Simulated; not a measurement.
Geometry relaxation, with input and output: Ti4O (part 2 of 2)

The same run, continued: Ti4O (slab, 5 atoms in the cell); DFT PBEsol, scalar-relativistic, plane waves, PAW, PAW set soft_1, no spin polarisation; cutoff 420 eV, 9×9×1 k-mesh, Gaussian smearing of 0.1 eV. The structure derives from an entry of the Crystallography Open Database. The input holds or restrains some coordinates.

Geometry of the input (Å; fractional positions):
```
2.9000  0.0000  0.0000
-1.4500  2.5114  0.0000
0.0000  0.0000  22.3117
Ti 0.6667  0.3333  0.1793
Ti 0.3333  0.6667  0.2822
Ti 0.6667  0.3333  0.3887
Ti 0.3333  0.6667  0.4846
O  0.6667  0.8333  0.5563
```

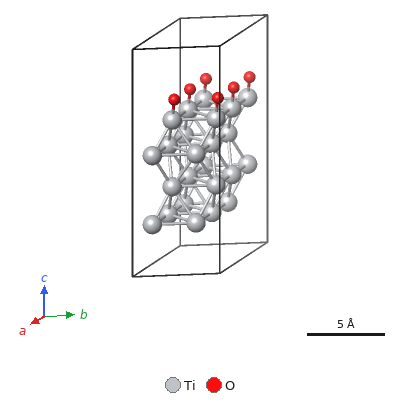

*The geometry at step 1 of the log (ball-and-stick view of the 3 × 2 repeat of the cell, with the vacuum cut short, seen slightly off an axis).*

Log, continued
```
relax step   2: F+E_penalty+E_count = -10455.11026561 eV  Δ(F+E_penalty+E_count) = -4.752e-1 eV  max|allowed force component| = 2.075e0 eV/Å  Δτ_max = 0.1355 Å  (6 SCF iters, dr2 threshold 1.00e-4 eV, accepted)
SCF iter   1: F=—  HF=-10455.189632 eV  |F-HF|=—  |Δ(HF+E_count)|=         —  Δρ=3.97e-3  dr2=4.43e-2  ethr=8.27e-4  p=-0.150 e·Å  D=-1.67e-1 V/Å  ΔV_dip=3.71 eV  dr2_dipole=6.59e-4  V_vac-E_F(+/−)=8.33/4.61 eV  ⟨swp⟩=2.8  Hψ=1654  notcnv=0  defer=15
efield: sawtooth ramp at fractional position 0.8478 (handed on by an earlier solve), width 0.0400; the density the first Hamiltonian is built on has a dipole p = -0.150 e·Å; the dipole correction subtracts the counter field D = -1.67e-1 V/Å, which shifts the + side's vacuum level by +3.71 eV against the − side's; the planar-averaged density in the ramp window peaks in size at 4.8e-6 e/Å³
preconditioner: auto → LDOS  [metal: Δε(μ)=0.029 eV  Ē_g=4.306 eV  σ=0.100 eV  W_gap=0.16  n_scr=16 (ndim 8)  ℏωp=13.7 eV  f_vac=0.491  D(μ)=7.26/eV (n_scr^D=74)  β→1.0]
SCF iter   2: F=—  HF=-10455.185356 eV  |F-HF|=—  |Δ(HF+E_count)|=   4.28e-3  Δρ=2.77e-3  dr2=2.13e-2  ethr=8.21e-5  p=-0.129 e·Å  D=-1.44e-1 V/Å  ΔV_dip=3.21 eV  dr2_dipole=4.45e-3  V_vac-E_F(+/−)=7.82/4.61 eV  ⟨swp⟩=2.8  Hψ=1533  notcnv=0  defer=18
SCF iter   3: F=—  HF=-10455.182027 eV  |F-HF|=—  |Δ(HF+E_count)|=   3.33e-3  Δρ=7.78e-4  dr2=3.75e-3  ethr=3.95e-5  p=-0.137 e·Å  D=-1.52e-1 V/Å  ΔV_dip=3.40 eV  dr2_dipole=8.56e-4  V_vac-E_F(+/−)=8.01/4.61 eV  ⟨swp⟩=2.3  Hψ=1221  notcnv=0  defer=18
SCF iter   4: F=—  HF=-10455.181861 eV  |F-HF|=—  |Δ(HF+E_count)|=   1.66e-4  Δρ=1.93e-4  dr2=5.55e-4  ethr=6.95e-6  p=-0.137 e·Å  D=-1.52e-1 V/Å  ΔV_dip=3.40 eV  dr2_dipole=2.57e-4  V_vac-E_F(+/−)=8.01/4.61 eV  ⟨swp⟩=1.9  Hψ=1022  notcnv=0  defer=16
SCF iter   5: F=—  HF=-10455.181861 eV  |F-HF|=—  |Δ(HF+E_count)|=   6.65e-7  Δρ=1.84e-4  dr2=5.52e-5  ethr=1.85e-7  p=-0.136 e·Å  D=-1.52e-1 V/Å  ΔV_dip=3.39 eV  dr2_dipole=6.20e-7  V_vac-E_F(+/−)=8.00/4.61 eV  ⟨swp⟩=19.4  Hψ=8789  notcnv=0
SCF iter   6: F=-10455.181848 eV  HF=-10455.181856 eV  |F-HF|=7.73e-6  |Δ(HF+E_count)|=   5.54e-6  Δρ=5.60e-5  dr2=8.82e-6  ethr=1.02e-7  p=-0.137 e·Å  D=-1.52e-1 V/Å  ΔV_dip=3.39 eV  dr2_dipole=4.58e-10  V_vac-E_F(+/−)=8.00/4.61 eV  ⟨swp⟩=14.9  Hψ=8354  notcnv=0
SCF 3 converged in 6 iterations: F = -10455.181848 eV  dr2 = 8.82e-6
relax step   3: F+E_penalty+E_count = -10455.18184814 eV  Δ(F+E_penalty+E_count) = -7.158e-2 eV  max|allowed force component| = 4.060e-1 eV/Å  Δτ_max = 0.0563 Å  (6 SCF iters, dr2 threshold 1.00e-4 eV, accepted)
SCF iter   1: F=—  HF=-10455.184753 eV  |F-HF|=—  |Δ(HF+E_count)|=         —  Δρ=9.19e-4  dr2=2.72e-3  ethr=3.55e-5  p=-0.137 e·Å  D=-1.52e-1 V/Å  ΔV_dip=3.39 eV  dr2_dipole=1.76e-4  V_vac-E_F(+/−)=8.00/4.61 eV  ⟨swp⟩=2.0  Hψ=1476  notcnv=0
efield: sawtooth ramp at fractional position 0.8478 (handed on by an earlier solve), width 0.0400; the density the first Hamiltonian is built on has a dipole p = -0.137 e·Å; the dipole correction subtracts the counter field D = -1.52e-1 V/Å, which shifts the + side's vacuum level by +3.39 eV against the − side's; the planar-averaged density in the ramp window peaks in size at 5.1e-6 e/Å³
preconditioner: auto → LDOS  [metal: Δε(μ)=0.028 eV  Ē_g=4.346 eV  σ=0.100 eV  W_gap=0.15  n_scr=16 (ndim 8)  ℏωp=13.7 eV  f_vac=0.492  D(μ)=7.29/eV (n_scr^D=74)  β→1.0]
SCF iter   2: F=—  HF=-10455.184458 eV  |F-HF|=—  |Δ(HF+E_count)|=   2.95e-4  Δρ=7.23e-4  dr2=1.41e-3  ethr=5.04e-6  p=-0.132 e·Å  D=-1.47e-1 V/Å  ΔV_dip=3.27 eV  dr2_dipole=2.40e-4  V_vac-E_F(+/−)=7.88/4.61 eV  ⟨swp⟩=2.7  Hψ=1444  notcnv=0
SCF iter   3: F=—  HF=-10455.184268 eV  |F-HF|=—  |Δ(HF+E_count)|=   1.90e-4  Δρ=1.91e-4  dr2=1.99e-4  ethr=2.62e-6  p=-0.134 e·Å  D=-1.49e-1 V/Å  ΔV_dip=3.32 eV  dr2_dipole=4.00e-5  V_vac-E_F(+/−)=7.93/4.61 eV  ⟨swp⟩=2.2  Hψ=1065  notcnv=0
SCF iter   4: F=—  HF=-10455.184258 eV  |F-HF|=—  |Δ(HF+E_count)|=   1.02e-5  Δρ=5.57e-5  dr2=4.19e-5  ethr=3.69e-7  p=-0.134 e·Å  D=-1.49e-1 V/Å  ΔV_dip=3.32 eV  dr2_dipole=1.74e-5  V_vac-E_F(+/−)=7.93/4.61 eV  ⟨swp⟩=2.0  Hψ=1066  notcnv=0
SCF iter   5: F=-10455.184253 eV  HF=-10455.184259 eV  |F-HF|=6.70e-6  |Δ(HF+E_count)|=   1.40e-6  Δρ=6.33e-5  dr2=7.60e-6  ethr=1.91e-8  p=-0.133 e·Å  D=-1.49e-1 V/Å  ΔV_dip=3.32 eV  dr2_dipole=3.72e-8  V_vac-E_F(+/−)=7.93/4.61 eV  ⟨swp⟩=16.7  Hψ=7735  notcnv=0
SCF 4 converged in 5 iterations: F = -10455.184253 eV  dr2 = 7.60e-6
relax step   4: F+E_penalty+E_count = -10455.18425262 eV  Δ(F+E_penalty+E_count) = -2.404e-3 eV  max|allowed force component| = 5.026e-3 eV/Å  Δτ_max = 0.0117 Å  (5 SCF iters, dr2 threshold 1.03e-5 eV, accepted)
iter 1 solved again at ethr=1.39e-8 eV; its pass at ethr=3.10e-3 eV (dr2=7.49e-6 eV) is discarded
SCF iter   1: F=—  HF=-10455.184313 eV  |F-HF|=—  |Δ(HF+E_count)|=         —  Δρ=6.31e-5  dr2=7.49e-6  ethr=1.39e-8  p=-0.133 e·Å  D=-1.49e-1 V/Å  ΔV_dip=3.32 eV  dr2_dipole=2.82e-8  V_vac-E_F(+/−)=7.93/4.61 eV  ⟨swp⟩=1.0  Hψ=2250  notcnv=0
efield: sawtooth ramp at fractional position 0.8478 (handed on by an earlier solve), width 0.0400; the density the first Hamiltonian is built on has a dipole p = -0.133 e·Å; the dipole correction subtracts the counter field D = -1.49e-1 V/Å, which shifts the + side's vacuum level by +3.32 eV against the − side's; the planar-averaged density in the ramp window peaks in size at 5.1e-6 e/Å³
preconditioner: auto → LDOS  [metal: Δε(μ)=0.027 eV  Ē_g=4.351 eV  σ=0.100 eV  W_gap=0.15  n_scr=16 (ndim 8)  ℏωp=13.7 eV  f_vac=0.492  D(μ)=7.28/eV (n_scr^D=74)  β→1.0]
SCF iter   2: F=—  HF=-10455.184259 eV  |F-HF|=—  |Δ(HF+E_count)|=   5.46e-5  Δρ=5.63e-5  dr2=5.56e-6  ethr=1.39e-8  p=-0.134 e·Å  D=-1.49e-1 V/Å  ΔV_dip=3.32 eV  dr2_dipole=1.76e-9  V_vac-E_F(+/−)=7.93/4.61 eV  ⟨swp⟩=2.0  Hψ=1338  notcnv=0
SCF iter   3: F=—  HF=-10455.184259 eV  |F-HF|=—  |Δ(HF+E_count)|=   6.44e-8  Δρ=5.94e-6  dr2=1.22e-7  ethr=1.03e-8  p=-0.134 e·Å  D=-1.49e-1 V/Å  ΔV_dip=3.32 eV  dr2_dipole=8.56e-9  V_vac-E_F(+/−)=7.93/4.61 eV  ⟨swp⟩=2.0  Hψ=1066  notcnv=0
SCF iter   4: F=-10455.184259 eV  HF=-10455.184259 eV  |F-HF|=7.78e-9  |Δ(HF+E_count)|=   1.89e-8  Δρ=1.60e-6  dr2=2.19e-8  ethr=1.85e-10  p=-0.134 e·Å  D=-1.49e-1 V/Å  ΔV_dip=3.32 eV  dr2_dipole=7.38e-9  V_vac-E_F(+/−)=7.93/4.61 eV  ⟨swp⟩=11.7  Hψ=5976  notcnv=0
SCF 5 converged in 4 iterations: F = -10455.184259 eV  dr2 = 2.19e-8
relax step   5: F+E_penalty+E_count = -10455.18425871 eV  Δ(F+E_penalty+E_count) = -6.096e-6 eV  max|allowed force component| = 4.084e-3 eV/Å  Δτ_max = 0.0000 Å  (4 SCF iters, accepted)
WARN: The output density's exchange-correlation potential varies sharply where the density is thin. Do not read a vacuum level from v_tot or v_xc, or from such a field of the output density. On a cell that repeats whose density bears no net charge and no dipole along the vacuum's axis use v_es (v_loc + v_h of the components); under efield.dipole_correction with no amplitude use v_es + v_field, which holds any external_charges[].barrier, or the levels of the report's work_function block, which leave it out; under a non-zero efield.amplitude the vacuum is tilted and has no level; on a cell that repeats and bears such a dipole with no correction it is tilted too, and efield.dipole_correction with no amplitude gives each side of its ramp a level where efield: is served; in a cell that repeats whose density bears a net charge (total_charge, or a fill off its count) it is curved and has none; of a slab under crystal.periodic whose density bears no net charge use v_es, which has a level on each side, short of where the two are joined; of another it falls or rises all the way out and has none; of a slab beside external_charges read slab_vacuum_level instead, which it has where they leave it neutral. The grid or the basis barely resolves most such structure, and the values can differ between equally converged runs; as a rule a tighter scf.convergence.dr2_threshold does not remove it. Where the density itself ripples (under the LDA too) a higher basis.ecutwfc lessens it. The files hold the spikes' plane waves up to the density's cutoff. Files: v_tot_of_output_density and the like, and their columns of v_z.tsv (output.write_potential); v_xc_of_output_density and the like, and their columns of v_comp_z.tsv (output.write_potential_components). Measured: with its Gaussian average of σ = 0.25 Å subtracted twice, the exchange-correlation potential is over 0.1 eV at 5 of the grid points where the equally averaged density (valence and model cores) is under 1e-3 e/Å³, and 0.168 eV at the most among them, at an averaged density of 4.9e-7 e/Å³. The input density's (outcome.potential() and, of a run that writes arrays, v_tot and v_xc) is over 0.1 eV, so measured, at 22 points of its own thin density, 0.139 eV at the most. See output.write_potential in the manual, Limitations
SCF converged after 4 iterations
Free energy (F): -10455.184259 eV
Harris-Foulkes:  -10455.184259 eV  (|F-HF|=7.78e-9)
Internal energy: -10455.147845 eV  (E = F + TS)
E sigma→0 (E₀):  -10455.166052 eV
Entropy (-TS):   -0.036414 eV (-7.283 meV/atom)
Fermi energy:    2.462825 eV
Dipole field:    D = -0.148816 V/Å  (p = -0.133640 e·Å, saw-weighted, corrected)
Work function:   Φ+ = 7.9284 eV   Φ− = 4.6080 eV
Levels:          The Fermi level and band energies are counted from a zero that moves with the ramp; work functions are not
--- Per-component energies (eV) ---
  E_band       = -1175.941674
  E_kinetic    = 1294.881318
  E_local      = -45463.298408  (includes V_loc(G=0)·N_el)
  E_nonlocal   = 302.085328
  E_hartree    = 22050.563964
  E_xc         = -530.706470
  E_vxc        = -669.261786  (∫ρ·V_xc dr)
  E_paw        = -4226.887330  (= ΣΔE_a)
  E_vpaw       = -739.635571  (= ΣTr[D̂ρ^β])
  E_aug_tail   = 0.000416  (compensation charges beyond the density's cutoff)
  E_efield     = 0.009944  (sawtooth field / dipole correction)
  E_vefield    = -1.841877  (∫n·V_field dr)
  E_ewald      = 16117.610567
  E_core_change = 0.592826  (= ΣΔE_core)
  E_smearing   = -0.036414  (= −TS)
  E_closure    = 0.000000  (closes the sum)
  Σ components = -10455.184259   (vs F -10455.184259, Δ=0.00e0)
--- Forces (eV/Å), atoms counted from 1 ---
  atom   1  Ti    -0.00423750    -0.00244652     0.64405135
  atom   2  Ti     0.01422858     0.00821487    -0.52100549
  atom   3  Ti     0.01329325     0.00767486    -1.54070591
  atom   4  Ti    -1.83865377    -1.06154725     1.42180773
  atom   5  O      1.81537290     1.04810603    -0.00408362
  max |Σ_I F_I| component: 6.41e-5 eV/Å
--- Band table (eV; the first three rows and the last of 25) ---
  k-point 0: bands = ["-54.1688", "-53.9566", "-53.7313", "-53.5897", "-30.7259", "-30.5828", "-30.2783", "-30.2182", "-30.2093", "-30.0242", "-30.0190", "-29.9409", "-29.7919", "-29.7907", "-29.7098", "-29.6872", "-14.5970", "-3.2701", "-2.2823", "-1.4402", "-0.6985", "-0.3080", "0.4256", "1.4593", "2.3262", "2.8817", "3.0415", "3.2114", "3.2196", "3.3218", "3.3293", "3.5196", "3.6556"]
  k-point 1: bands = ["-54.1581", "-53.9470", "-53.7180", "-53.5829", "-30.7063", "-30.5692", "-30.3136", "-30.2454", "-30.2307", "-30.0825", "-30.0368", "-29.9656", "-29.8553", "-29.7998", "-29.7407", "-29.7091", "-14.5358", "-2.9319", "-1.9936", "-1.2622", "-0.5896", "-0.1887", "0.2054", "1.4431", "2.2902", "2.5097", "2.8749", "3.0496", "3.1873", "3.4252", "3.4913", "3.5349", "3.7398"]
  k-point 2: bands = ["-54.1308", "-53.9227", "-53.6832", "-53.5668", "-30.6608", "-30.5414", "-30.4550", "-30.2941", "-30.2701", "-30.2127", "-30.0765", "-30.0711", "-29.9536", "-29.8678", "-29.8113", "-29.7316", "-14.3784", "-2.0286", "-1.3580", "-1.1366", "-0.5473", "-0.1193", "0.4141", "1.3615", "1.8878", "2.1262", "2.4195", "2.7025", "3.0833", "3.2595", "3.7481", "3.9396", "4.0516"]
  k-point 24: bands = ["-54.0736", "-53.8721", "-53.6018", "-53.5394", "-30.7557", "-30.6461", "-30.6260", "-30.4314", "-30.3879", "-30.3400", "-30.2457", "-30.1780", "-30.0853", "-29.9994", "-29.8472", "-29.8134", "-14.1116", "-1.9294", "-0.6946", "-0.2077", "0.2348", "0.3622", "0.5251", "0.8921", "1.3490", "1.9725", "2.1605", "2.7570", "3.0598", "3.3021", "3.6222", "3.9900", "4.1656"]
--- Relaxed structure (5 steps of the walk, 5 accepted, 0 SCFs on fresh bases) ---
  F+E_penalty+E_count = -10455.18425871 eV   max|allowed force component| = 4.084e-3 eV/Å
  atoms:
    - { symbol: Ti, position: [0.6666666667, 0.33333333335, 0.17927833529999998] }
    - { symbol: Ti, position: [0.3333333332999999, 0.66666666665, 0.2821522919] }
    - { symbol: Ti, position: [0.6666666667, 0.33333333335, 0.388703203] }
    - { symbol: Ti, position: [0.3333333332999999, 0.66666666665, 0.4845747859999999] }
    - { symbol: O, position: [0.6666666666999999, 0.8333333333499998, 0.5471698187301175] }
```

Trajectory as extended XYZ (Å, eV, eV/Å), 5 frames, from step=1 to step=5
```
5
Lattice="2.9000 0.0000 0.0000 -1.4500 2.5114 0.0000 0.0000 0.0000 22.3117" Properties=species:S:1:pos:R:3:forces:R:3 step=1 energy=-10454.63509
Ti    1.4500    0.8371    4.0000   -0.0050  -0.0029   0.6426
Ti    0.0000    1.6743    6.2953    0.0231   0.0133  -0.5308
Ti    1.4500    0.8371    8.6726    0.0139   0.0080  -1.4050
Ti    0.0000    1.6743   10.8117    0.0024   0.0014   5.9290
O     0.7250    2.0929   12.4117   -0.0337  -0.0194  -4.6355
5
Lattice="2.9000 0.0000 0.0000 -1.4500 2.5114 0.0000 0.0000 0.0000 22.3117" Properties=species:S:1:pos:R:3:forces:R:3 step=2 energy=-10455.11027
Ti    1.4500    0.8371    4.0000   -0.0050  -0.0029   0.6447
Ti    0.0000    1.6743    6.2953    0.0190   0.0110  -0.5263
Ti    1.4500    0.8371    8.6726    0.0112   0.0065  -1.4994
Ti    0.0000    1.6743   10.8117   -0.9541  -0.5508   3.4564
O     0.7250    2.0929   12.2762    0.9291   0.5364  -2.0747
5
Lattice="2.9000 0.0000 0.0000 -1.4500 2.5114 0.0000 0.0000 0.0000 22.3117" Properties=species:S:1:pos:R:3:forces:R:3 step=3 energy=-10455.18185
Ti    1.4500    0.8371    4.0000   -0.0044  -0.0026   0.6442
Ti    0.0000    1.6743    6.2953    0.0152   0.0088  -0.5222
Ti    1.4500    0.8371    8.6726    0.0128   0.0074  -1.5325
Ti    0.0000    1.6743   10.8117   -1.6606  -0.9587   1.8159
O     0.7250    2.0929   12.2200    1.6363   0.9447  -0.4059
5
Lattice="2.9000 0.0000 0.0000 -1.4500 2.5114 0.0000 0.0000 0.0000 22.3117" Properties=species:S:1:pos:R:3:forces:R:3 step=4 energy=-10455.18425
Ti    1.4500    0.8371    4.0000   -0.0042  -0.0024   0.6439
Ti    0.0000    1.6743    6.2953    0.0142   0.0082  -0.5207
Ti    1.4500    0.8371    8.6726    0.0133   0.0077  -1.5399
Ti    0.0000    1.6743   10.8117   -1.8386  -1.0615   1.4207
O     0.7250    2.0929   12.2083    1.8142   1.0474  -0.0050
5
Lattice="2.9000 0.0000 0.0000 -1.4500 2.5114 0.0000 0.0000 0.0000 22.3117" Properties=species:S:1:pos:R:3:forces:R:3 step=5 energy=-10455.18426
Ti    1.4500    0.8371    4.0000   -0.0042  -0.0024   0.6441
Ti    0.0000    1.6743    6.2953    0.0142   0.0082  -0.5210
Ti    1.4500    0.8371    8.6726    0.0133   0.0077  -1.5407
Ti    0.0000    1.6743   10.8117   -1.8387  -1.0615   1.4218
O     0.7250    2.0929   12.2083    1.8154   1.0481  -0.0041
```

Results in brief

| quantity | value |
| --- | --- |
| outcome | converged under the restraints of the input |
| electrons treated | 54 |
| free energy | −10455.1843 eV |
| work function, top face | 7.93 eV |
| work function, bottom face | 4.61 eV |
| Fermi energy | 2.463 eV |
| gap on the k-point mesh | none (metallic) |
| final volume | 162.50 Å³ |
| work function (upper face) | 7.93 eV |
| largest force (length of the vector) at the end, held atoms and coordinates included | 2.555 eV/Å |
| hardware | 1 thread of Arm Neoverse V2, 24 GiB of memory available, shared host |
| wall time | 93 s |
| peak memory | 0.41 GiB |

Notes on the run: the PAW datasets were made with another functional; the exchange-correlation potential is rough where the density is thin.
